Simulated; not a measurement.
System: SiO2.

Input file:

```
crystal:
  lattice:
    - [5.1102746208, 0.0, 0.0]
    - [-2.5551373104, 4.4256276419, 0.0]
    - [0.0, 0.0, 5.507839114]
  atoms:
    - { symbol: Si, position: [0.0, 0.5, 0.3333333333] }
    - { symbol: Si, position: [0.5, 0.5, 0.6666666667] }
    - { symbol: Si, position: [0.5, 0.0, 0.0] }
    - { symbol: O, position: [0.5834989526, 0.7917494763, 0.8333333333] }
    - { symbol: O, position: [0.7917494763, 0.5834989526, 0.5] }
    - { symbol: O, position: [0.7917494763, 0.2082505237, 0.1666666667] }
    - { symbol: O, position: [0.4165010474, 0.2082505237, 0.8333333333] }
    - { symbol: O, position: [0.2082505237, 0.4165010474, 0.5] }
    - { symbol: O, position: [0.2082505237, 0.7917494763, 0.1666666667] }
basis:
  ecutwfc: 500
kpoints:
  mp_grid: { grid: [6, 6, 4] }
hamiltonian:
  xc: r2scan
scf:
  occupations: { method: gaussian, width: 0.02 }
output:
  forces: true
  stress: true
  eigenvalues: true
  write_density: true
  write_potential: true
  elf: true
  volumetric_format: npy
relax:
  adjacent_minimum: "off"
  f_tol: 0.008
  max_steps: 40
  cell: { stress_tol: 0.015, fix: [a, b, gamma] }
```

Launched as:

```sh
dft run input.yaml --threads 2 --pin off --max-ram 5120MiB --backend cpu --events-out ev --progress --plain --runs-dir out
```

Below, planes, directions and counts refer to the conventional cell (a = 5.11 Å, b = 5.11 Å, c = 5.47 Å, α = 90.00°, β = 90.00°, γ = 120.00°).

The fields are those of the run's last geometry, not of the input's.

Space group P6₄22; a structure from a database of computed crystals, not necessarily the ambient phase; changed on purpose from its base cell (biaxial strain in the a-b plane, c and atoms relaxed: +1.0 %).

Theory: DFT r2SCAN, scalar-relativistic, plane waves, PAW.

Question: What can the converged valence pseudo-density and electron localisation function tell about the bonding?

Answer: Si–O (1.61 Å): the density is about 1.3 e/Å³ at the midpoint; the ELF peaks at about 0.85 between the atoms (a short, strongly polar bond).

Question: Does the calculation give a band gap?

Answer: It is gapped, with a Kohn–Sham gap of 6.3 eV on the k-point mesh, an upper bound to the gap of this method.

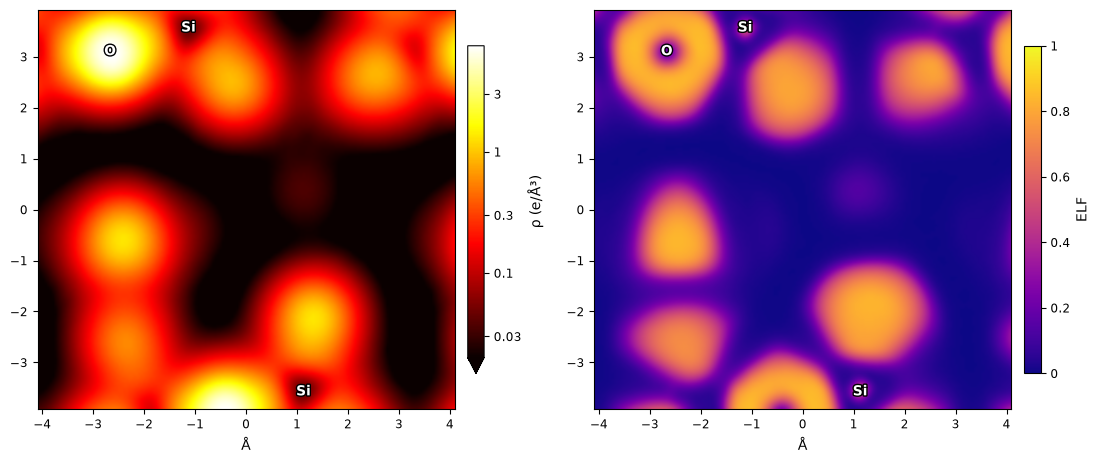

Computed valence pseudo-density and electron localisation function on the (111) plane of the conventional cell, in this order. Atoms just off the plane (Si, 0.4 Å away and O, 0.7 Å away) can leave unmarked features too.

Core electrons are frozen (PAW), and the valence fields are smoothed inside the atomic spheres.

Time and hardware: the r2SCAN cell relaxation behind this (9 atoms in its input) took 59 s of wall time on 2 threads of Arm Neoverse V1, with a peak memory of 0.66 GiB. The host was shared with other jobs. The program was a development build.
